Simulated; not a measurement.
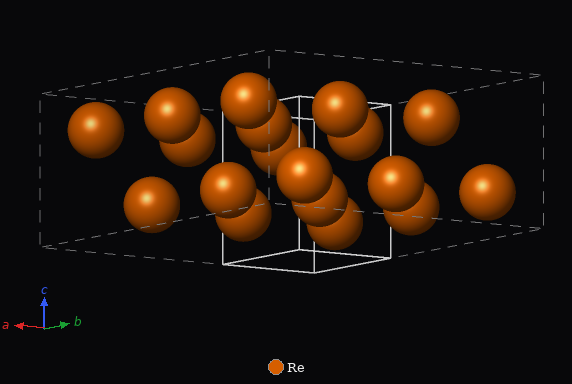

We look at a spheres-only model of the crystal from a general direction. Solid lines give the conventional unit cell, repeated here 3×3×1 times. Cell: a = 2.778 Å, b = 2.778 Å, c = 4.478 Å, α = 90.00°, β = 90.00°, γ = 120.00°.

Give a description of the structure.

The element is rhenium. The lattice is primitive hexagonal and the space group P6_3/mmc (No. 194). It adopts the structure known as hexagonal close-packed (Mg type). The cell holds two atoms. Each Re has twelve Re in an anticuboctahedral arrangement at about 2.8 Å.

Its origin is a structure as deposited in the Crystallography Open Database. Atoms and cell were optimised with DFT PBE, scalar-relativistic, plane waves, PAW.

The PBE cell relaxation behind this (2 atoms in its input) took 16 s on one thread of Intel Xeon 6975P-C (Granite Rapids), with a peak memory of 0.46 GiB. The host was shared, so the time is rough. The program was a development build.
